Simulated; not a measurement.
System: YbP.

```xyz
8
Lattice="5.5515 0.0000 0.0000 0.0000 5.5515 0.0000 0.0000 0.0000 5.5515" Properties=species:S:1:pos:R:3 pbc="T T T"
Yb    2.7757    0.0000    0.0000
Yb    0.0000    2.7757    0.0000
Yb    0.0000    0.0000    2.7757
Yb    2.7757    2.7757    2.7757
P     0.0000    0.0000    0.0000
P     2.7757    2.7757    0.0000
P     2.7757    0.0000    2.7757
P     0.0000    2.7757    2.7757
```

Space group Fm-3m; computed pressure about 2 GPa in this cell; no Hubbard U on the f states and no spin–orbit coupling; the program warned that a starting moment wasn't kept; spin-polarised, but the moments vanished.

Theory: DFT, PBE, PAW with the program's default frozen-core files, scalar-relativistic.

> What will maps of the valence pseudo-density and electron localisation function show?

Yb–P (2.78 Å): ρ at the midpoint is about 0.28 e/Å³; the ELF peaks at about 0.85 in the valence shell of P, 0.9 Å from its nucleus, and is about 0.30 at the midpoint.

> Does the calculation make it a metal, or give it a gap?

It has no gap at the Fermi level at this level of theory.

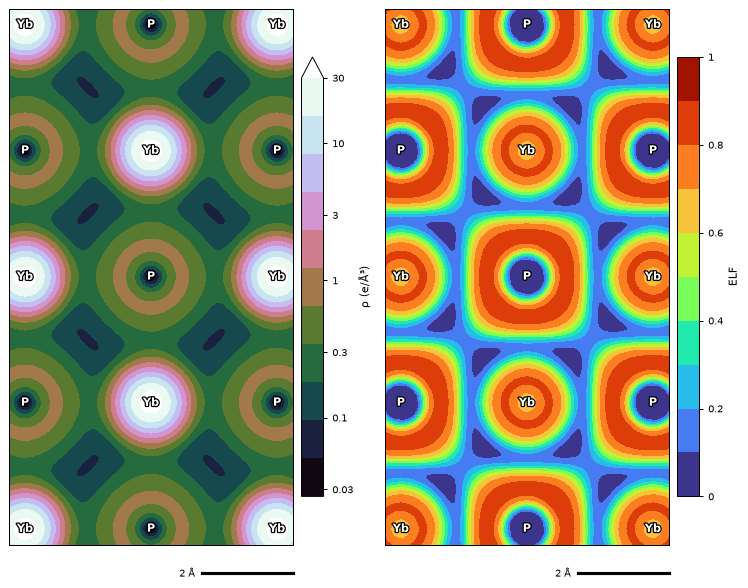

Computed valence pseudo-density and electron localisation function on the (001) plane of the conventional cell, in this order. 

Core electrons are frozen (PAW), and the valence fields are smoothed inside the atomic spheres.

Cost: the run behind this (2 atoms in its input) took 9.6 s of wall time on one thread of Arm Neoverse V2, with a peak memory of 0.4 GiB. Launch command: `dft run input.yaml --threads 1 --pin off --max-ram 3072MiB --backend cpu --events-out ev --progress --plain --runs-dir out`. The host was shared, so the time is rough. The program was a development build.
